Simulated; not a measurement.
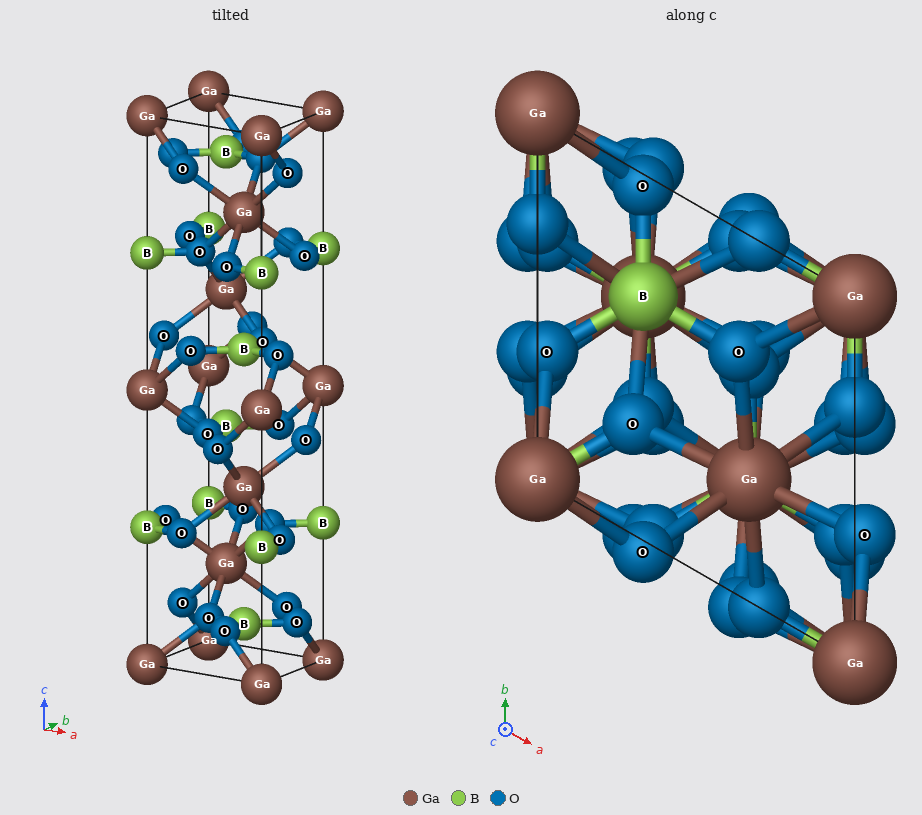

This ball-and-stick model is shown slightly off an axis and along the c axis. The edges of the conventional unit cell are marked. Cell: a = 4.64 Å, b = 4.64 Å, c = 14.40 Å, α = 90.00°, β = 90.00°, γ = 120.00°.

About the cell: it is a measured structure from the Crystallography Open Database, scaled to 104.8 % of the listed volume, and it is unrelaxed. A calculation with the program used it as input.

**Characterise what is shown.**

Its composition is GaBO3. The atoms follow space group R-3c (No. 167); the Bravais lattice is rhombohedral (trigonal R). Content of the cell: 6 Ga, 6 B, 18 O (Z = 6). The coordination shell of Ga holds six O in an octahedral arrangement at about 2.0 Å. Each B atom is coordinated by three O in a trigonal planar arrangement at about 1.4 Å. The neighbours of O are two Ga and one B in a distorted trigonal planar arrangement (about 2.0 Å to Ga, 1.4 Å to B). The bonds build a three-dimensional framework.

All computed values are from DFT, PAW plane waves, r2SCAN. Settings: plane waves up to 500 eV, k-points about 0.23 Å⁻¹ apart, Fermi-Dirac smearing of 0.1 eV, no spin polarisation.

**Is the electronic structure metallic or gapped?**

An insulator at this level, with a gap of 4.50 eV on the k-mesh.

**What does a Bader analysis give?**

Ga +2.06 e; B +2.42 e; O -1.49 e.

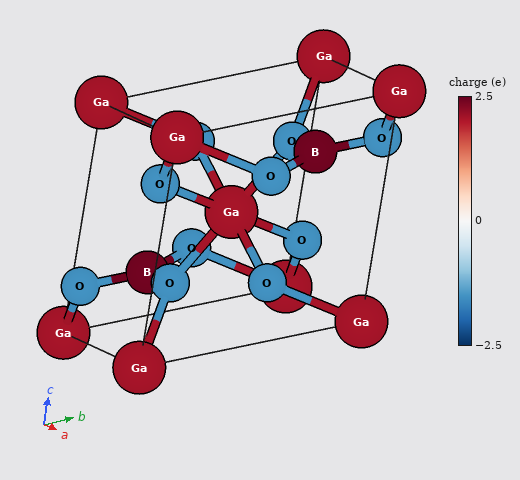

The atoms coloured by those charges. The run's cell of 10 atoms is drawn in a reduced setting, so axes and origin can differ from the first picture.

**Does this geometry sit at a stationary point of the energy?**

No. The largest force is 0.72 eV/Å, on O. The pressure is -10.6 GPa, so the cell would contract.

Run time: the run behind this (10 atoms in its input) needed 2 min on one thread (processor not recorded). The program was a development build.
